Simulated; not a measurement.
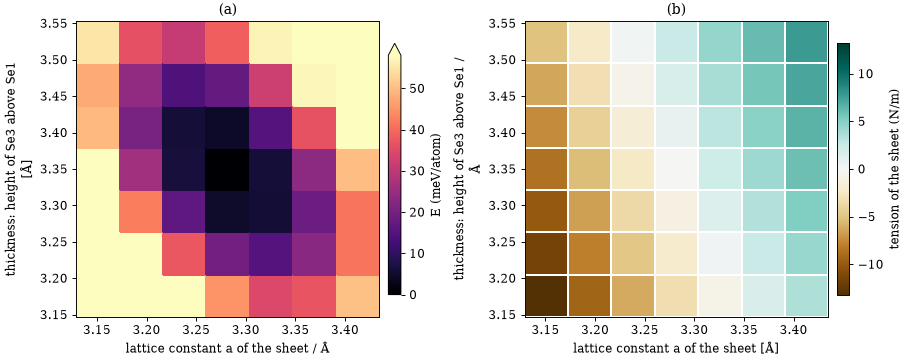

A two-dimensional sheet of MoSe₂ (3 atoms in the cell). 
- The lattice constant and the thickness of a sheet are varied, nothing relaxed.
- First axis: lattice constant a of the sheet (both vectors scaled alike). Second axis: thickness: height of Se3 above Se1, all heights scaled alike.
- Grid: 7 × 7 points.
- Points are written as (first, second).
- Energies are in meV/atom, from the lowest grid point.
- Theory: DFT PBE+D3(BJ), scalar-relativistic, plane waves, PAW. Settings: cutoff 420 eV, k-mesh 9×9×1, gaussian smearing 0.02 eV, no spin polarisation.

Panel (a) is the energy; panel (b) is the computed tension of the sheet, in N/m.

In the figure: one coloured cell a grid point, one colour for all values above the top of the scale.

**How does the tension of the sheet vary over the map, and what is it at the lowest grid point?**

It runs from −13.2 N/m at (3.151 Å, 3.176 Å) to 7.6 N/m at (3.413 Å, 3.524 Å). At the lowest grid point, (3.282 Å, 3.350 Å), it is 0.0 N/m.

```
second ↓, first →  3.151  3.195  3.238  3.282  3.326  3.370  3.413
            3.524   −5.2   −2.3    0.2    2.5    4.5    6.2    7.6
            3.466   −6.3   −3.2   −0.6    1.7    3.8    5.6    7.1
            3.408   −7.4   −4.3   −1.5    0.9    3.1    4.9    6.5
            3.350   −8.7   −5.4   −2.6    0.0    2.2    4.2    5.9
            3.292  −10.1   −6.6   −3.7   −1.0    1.3    3.4    5.2
            3.234  −11.6   −8.0   −4.9   −2.1    0.4    2.5    4.4
            3.176  −13.2   −9.5   −6.2   −3.3   −0.7    1.6    3.5
```

PAW datasets: the set soft_1.

Time and hardware: the run behind this (3 atoms in its input) took 9.3 min on 2 threads of Arm Neoverse N1. The command was `dft run input.yaml --threads 2 --pin off --max-ram 6144MiB --backend cpu --events-out ev --progress --plain --runs-dir out`. The host was shared, so the time is rough. The program was a development build.
